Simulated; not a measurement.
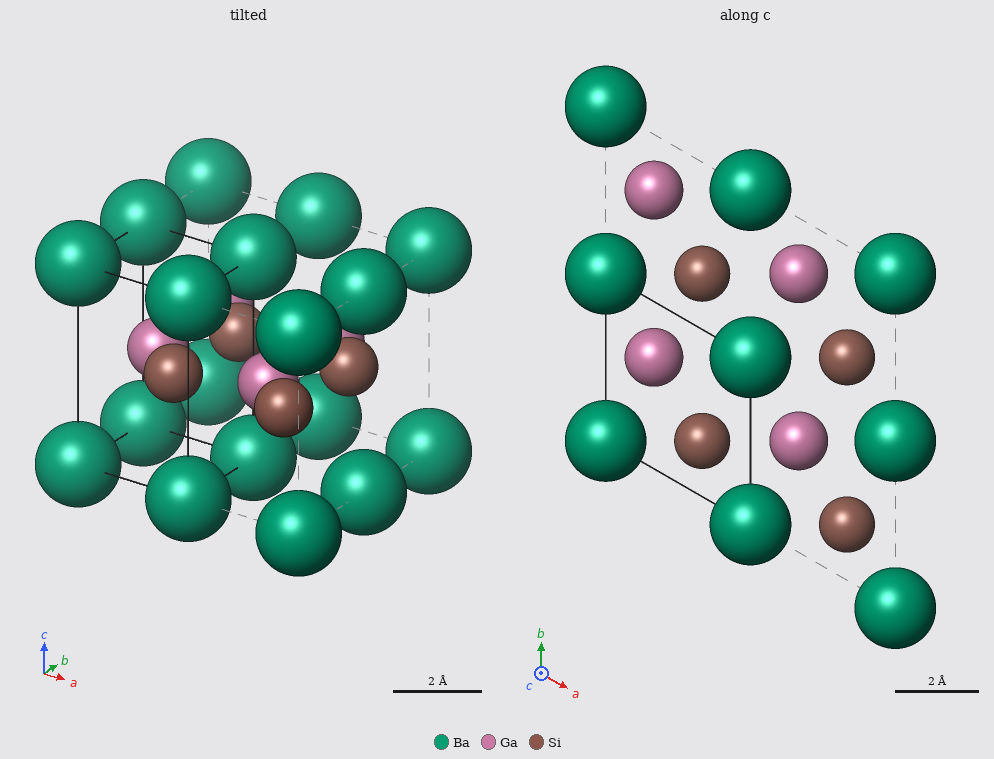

The crystal in a spheres-only representation, seen slightly off an axis and along the c axis. The solid frame is a single conventional unit cell within a 2×2×1 block.

The solid is BaGaSi. It belongs to space group P-6m2 (No. 187) and has a primitive hexagonal lattice. One cell contains 1 Ba, 1 Ga, 1 Si, 3 atoms in all. The neighbours of Ba are six Ga and six Si (about 3.3 Å to Ga, 3.3 Å to Si). Each Ga has six Ba and three Si (about 3.3 Å to Ba, 2.4 Å to Si). Each Si atom is coordinated by six Ba and three Ga (about 3.3 Å to Ba, 2.4 Å to Ga).

Source of the structure: a structure listed in the Materials Project. It was relaxed with the program, DFT PBE, scalar-relativistic, plane waves, PAW under a constraint or pressure on the cell, so some stress remains.

At this level of theory the cell isn't at rest (compressed, at 12 GPa), so its distances can differ from those at equilibrium, the more so the softer the solid.

Run time: the run behind this (3 atoms in its input) needed 58 s of wall time on one thread (processor not recorded). The program was a development build.
